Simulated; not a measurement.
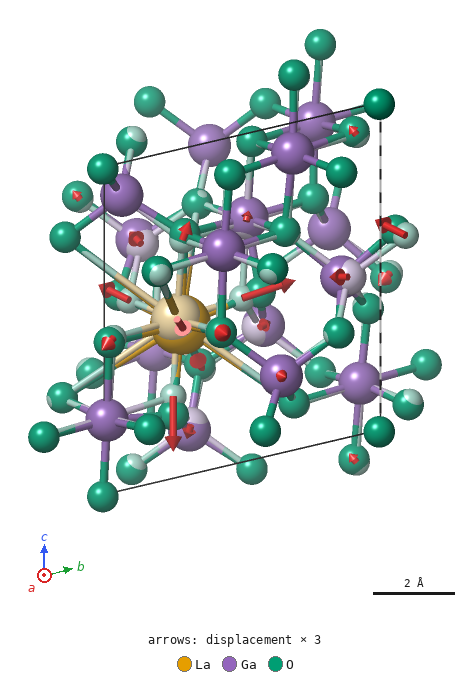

This is a relaxation of a defect cell of composition LaGa15O24. The starting structure is drawn faded, the final one solid; red arrows show the displacements, magnified 3 times.

Style: ball-and-stick. Shown: the cell of the calculation (origin shifted), along the a axis.

The calculation used DFT PBEsol, scalar-relativistic, plane waves, PAW. (plane-wave cutoff 420 eV; k-point mesh 2 × 2 × 2; occupations gaussian; smearing width 0.02 eV; mesh shifted by (0.5, 0.5, 0.5); no spin polarisation; atoms relaxed in a fixed cell; force threshold 0.03 eV/Å; at most 40 steps)

> Atoms of which element are displaced furthest, and by how much?

Oxygen: up to 0.47 Å, against 0.29 Å for lanthanum.

> What happened in the run?

The atom that moves furthest is an O atom (0.47 Å roughly along [−1 2 0]). Largest moves by element: O 0.47 Å, La 0.29 Å, Ga 0.21 Å. The cell doesn't change. Among the contacts that change: La–O 3.409 → 2.830 Å, La–O 2.017 → 2.420 Å, La–O 2.076 → 2.433 Å, La–O 1.947 → 2.271 Å. Among the angles between lasting bonds that change: La–O–Ga 121.6° → 101.3°, O–La–O 169.7° → 154.2°, O–La–O 171.8° → 157.5°. After 5 geometry steps the energy has fallen by 7.255 eV per cell of the calculation. Largest force component: 9.2 eV/Å at the start, 0.023 eV/Å at the end.

Limits of the set-up: the periodic images lie only 7.5 Å apart, so the values are limited by the cell's size.

Timing: the PBEsol relaxation behind this (40 atoms in its input) took 56 s (wall time) on 8 threads of Arm Neoverse V2, with a peak memory of 2 GiB. Launch command: `dft run input.yaml --threads 8 --pin off --max-ram 16384MiB --backend cpu --events-out ev --progress --plain --runs-dir out`. The host was shared, and the program was a development build.
